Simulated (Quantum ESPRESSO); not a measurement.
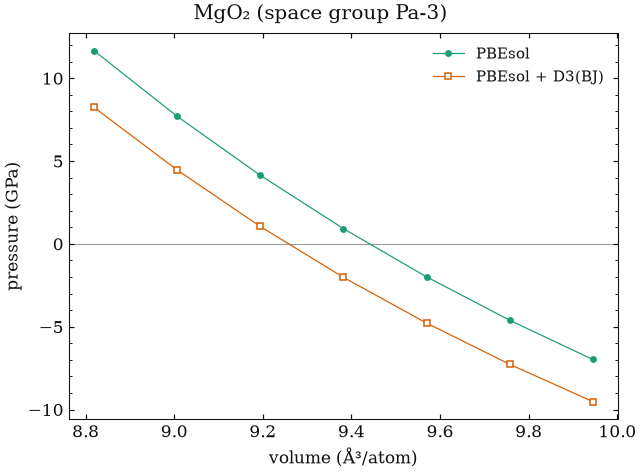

The picture above shows the pressure against volume, with one curve for each functional, for MgO₂ (space group Pa-3).

How it was computed, with Quantum ESPRESSO 7.5: plane-wave DFT, no spin polarisation; energies at scaled volumes of the given cell, shape and fractions fixed, counted from the fit's minimum, third-order Birch-Murnaghan fit. All runs: no spin polarisation.

```
       setting        value
   occupations  Fermi–Dirac
smearing width      0.05 eV
```

Settings that differ: PBEsol: density cutoff 4900 eV, wave cutoff 612 eV, k mesh 6×6×6, potentials GBRV-1.5-PBEsol; PBEsol + D3(BJ): density cutoff 4570 eV, wave cutoff 1140 eV, k mesh 5×5×5, potentials PseudoDojo-0.4.1-SR-PBEsol-standard.

Order the curves by fitted equilibrium volume, smallest first.

PBEsol + D3(BJ) 9.261, PBEsol 9.455 Å³/atom.

Order the curves by fitted bulk modulus, smallest first.

PBEsol 148.6, PBEsol + D3(BJ) 153.9 GPa.

Limits of the calculation: the atomic fractions, and in a volume scan the shape, are frozen while scaling, which makes layered, chain and framework solids too stiff.

The computed values:

PBEsol:
```csv
volume (Å³/atom),pressure (GPa)
8.8189,11.66
9.0065,7.70
9.1942,4.14
9.3818,0.92
9.5694,-1.99
9.7571,-4.61
9.9447,-6.98
```

PBEsol + D3(BJ):
```csv
volume (Å³/atom),pressure (GPa)
8.8189,8.24
9.0065,4.46
9.1942,1.05
9.3818,-2.02
9.5694,-4.78
9.7571,-7.27
9.9447,-9.52
```

Wall time of the runs with 12 atoms in the input: PBEsol single point (7 runs), 58 to 64 s each on 2 MPI ranks; PBEsol+D3(BJ) single point (7 runs), 98 s to 1.7 min each on one thread; PBEsol equation of state, 7.2 min on 2 MPI ranks; PBEsol+D3(BJ) equation of state, 12 min on one thread. They ran on Arm Neoverse V1 or Arm Neoverse V2. This isn't a like-for-like benchmark. The hosts were shared with other jobs, which can slow a run.
